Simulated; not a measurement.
Cu: several calculations on one system

**1. Scan**

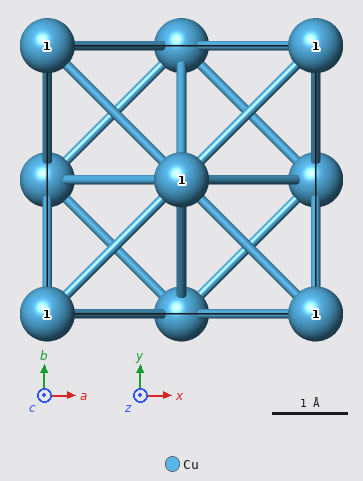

Crystalline Cu (Fm-3m): the cell is strained along x alone, with the atoms kept at their fractional coordinates. x, y and z are the Cartesian axes of the input. The picture shows the reference cell. The picture is a ball-and-stick view of the conventional cell (4 times the calculation's cell), seen along the c axis. Lengths and directions refer to the drawn axes.

Theory: DFT PBEsol, scalar-relativistic, plane waves, PAW. (plane-wave cutoff 420 eV; k-point mesh 22 × 22 × 22; occupations gaussian; smearing width 0.15 eV; no spin polarisation). Energies (free energies at the smearing named) are counted from the cell as listed in its source, which wasn't relaxed.

The input:
```yaml
crystal:
  lattice:
    - [0.0, 1.8075, 1.8075]
    - [1.8075, 0.0, 1.8075]
    - [1.8075, 1.8075, 0.0]
  atoms:
    - { symbol: Cu, position: [0.0, 0.0, 0.0] }
basis:
  ecutwfc: 420
kpoints:
  mp_grid: { grid: [22, 22, 22] }
hamiltonian:
  xc: pbesol
scf:
  occupations: { method: gaussian, width: 0.15 }
output:
  forces: true
  stress: true
  eigenvalues: true
  write_density: true
  write_potential: true
  elf: true
  volumetric_format: npy
```

Command:
```bash
dft run input.yaml --threads 1 --pin off --max-ram 2560MiB --backend cpu --events-out ev --progress --plain --runs-dir out
```

Question: What energies does the calculation give (the strain: −0.040, −0.030, −0.020, −0.010, 0.000, 0.010, 0.020, 0.030, 0.035, 0.040)?

Answer:
```
strain  energy change (meV/atom)
−0.040                      −8.1
−0.030                      −8.2
−0.020                      −6.9
−0.010                      −4.1
 0.000                       0.0
 0.010                       5.4
 0.020                      12.0
 0.030                      19.8
 0.035                      24.1
 0.040                      28.7
```

The lowest computed point lies at the strain −0.03 (−8.2 meV/atom). The end points stand at −8.1 meV/atom (−0.04) and 28.7 meV/atom (0.04). The unrelaxed reference is under a pressure of −6.5 GPa, which tilts the curve. The distortion takes the space group from Fm-3m to I4/mmm. At the strain −0.04 the cell of the drawing goes a 3.615 → 3.470 Å.

**2. Energy map**

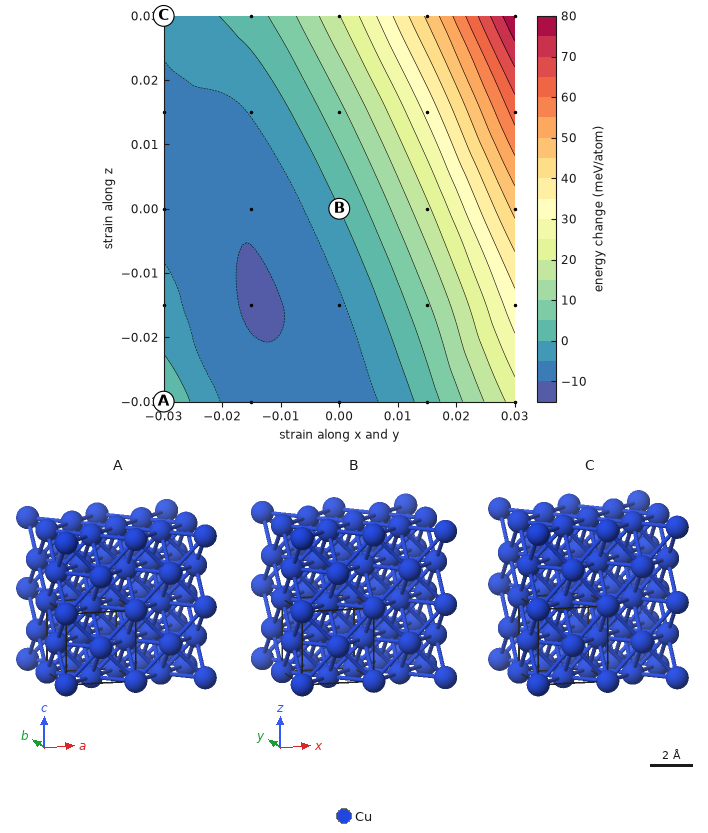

Energy scan for solid Cu (Fm-3m), in which the cell is strained equally along x and y and separately along z, with the atoms kept at their fractional coordinates. x, y and z are the Cartesian axes of the input. The map is interpolated between the computed points (dots). The lettered frames are marked on it. A ball-and-stick model of the conventional cell (4 times the calculation's cell), repeated 2 × 2 × 2 with one cell outlined, seen slightly off an axis. Lengths and directions refer to the drawn axes.

These are results of DFT PBEsol, scalar-relativistic, plane waves, PAW, not measurements. (plane-wave cutoff 420 eV; k-point mesh 22 × 22 × 22; occupations gaussian; smearing width 0.15 eV; no spin polarisation). Energies (free energies at the smearing named) are counted from the cell as listed in its source, which wasn't relaxed.

### Describe the energy landscape.

In pairs of (strain along x and y; strain along z): the lowest computed point lies at (−0.015, −0.015) (−10.4 meV/atom), the highest at (0.030, 0.030) (79.7 meV/atom). The valley is tilted: raising the in-plane strain is made harder by raising the strain along z. Over the ranges scanned the energy rises more along the first axis, the in-plane strain. The pressure runs from −15.9 GPa at (0.030, 0.030) to 9.2 GPa at (−0.030, −0.030). The frames lie at A (−0.030, −0.030): 4.3 meV/atom, B (0.000, 0.000): 0.0 meV/atom, C (−0.030, 0.030): −3.5 meV/atom.

**3. Energy map**

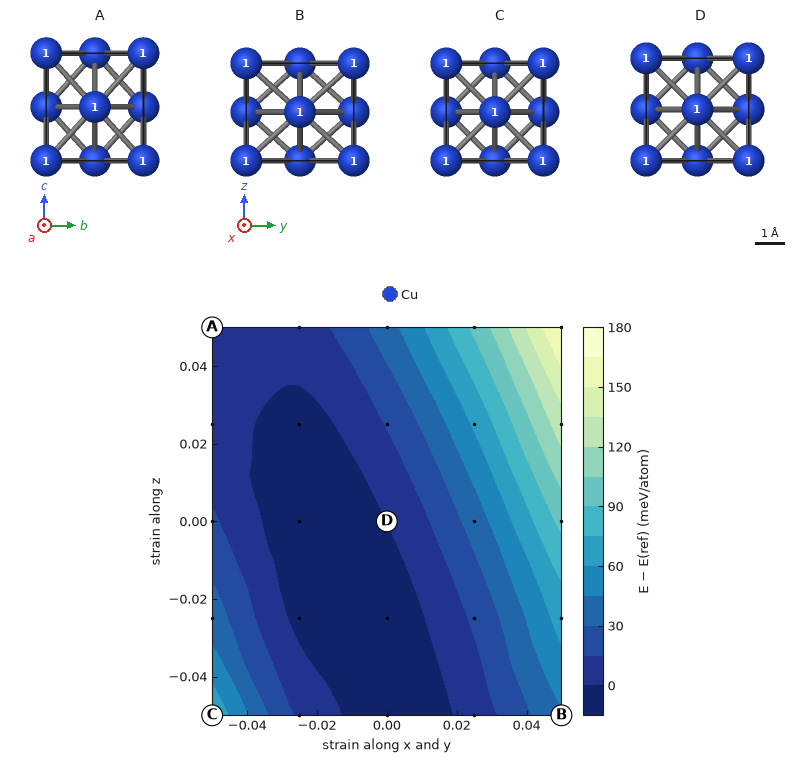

Energy scan for solid Cu (Fm-3m), in which the cell is strained equally along x and y and separately along z, with the atoms kept at their fractional coordinates. x, y and z are the Cartesian axes of the input. The map is interpolated between the computed points (dots). The lettered frames are marked on it. The picture is a ball-and-stick view of the conventional cell (4 times the calculation's cell), seen along the a axis. Lengths and directions refer to the drawn axes.

These are results of DFT PBEsol, scalar-relativistic, plane waves, PAW, not measurements. Set-up: plane-wave cutoff 420 eV; k-point mesh 22 × 22 × 22; occupations gaussian; smearing width 0.15 eV; no spin polarisation. Energies (free energies at the smearing named) are counted from the cell as listed in its source, which wasn't relaxed.

### Describe the energy landscape.

In pairs of (strain along x and y; strain along z): the lowest computed point lies at (−0.025, 0.000) (−9.0 meV/atom), the highest at (0.050, 0.050) (165.8 meV/atom). The valley is tilted: raising the in-plane strain is made harder by raising the strain along z. Over the ranges scanned the energy rises more along the first axis, the in-plane strain. The pressure runs from −19.8 GPa at (0.050, 0.050) to 24.7 GPa at (−0.050, −0.050). The frames lie at A (−0.050, 0.050): 10.0 meV/atom, B (0.050, −0.050): 43.0 meV/atom, C (−0.050, −0.050): 71.6 meV/atom, D (0.000, 0.000): 0.0 meV/atom.

Timing: 55 of the runs behind this (PBEsol single point) took 2.3 to 11 s of wall time each (median 8 s), on one thread of Arm Neoverse V1 or Arm Neoverse V2. The hosts were shared, so the times are rough. The program was a development build.
